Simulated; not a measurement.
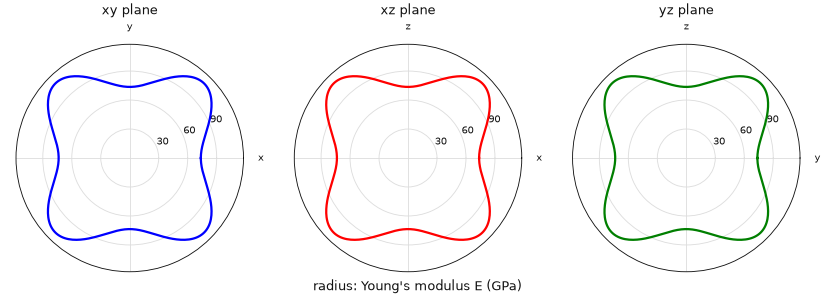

The picture above shows the Young's modulus as a function of direction in the xy, xz and yz planes.

How it was computed, with an electronic-structure code: all-electron LAPW DFT, no spin polarisation; elastic constants in Voigt order on the axes of the given cell. Level: PBE.

Question: For which of these solids was it computed?
A. Si, Fd-3m (No. 227), 20.2 Å³/atom
B. AlAs, F-43m (No. 216), 22.7 Å³/atom
C. KBr, Fm-3m (No. 225), 35.9 Å³/atom

Answer: B, AlAs: E along x, y, z: 73.6, 73.6, 73.6 GPa. The others give: Si, E along x, y, z: 124, 124, 124 GPa; KBr, E along x, y, z: 37.1, 37.1, 37.1 GPa.

Time and hardware: 3 timed runs behind this (PBE elastic-constant) took 12 s to 3.2 min of wall time each, on one thread of various Arm Neoverse and Intel Xeon processors. Shared hosts; development build.
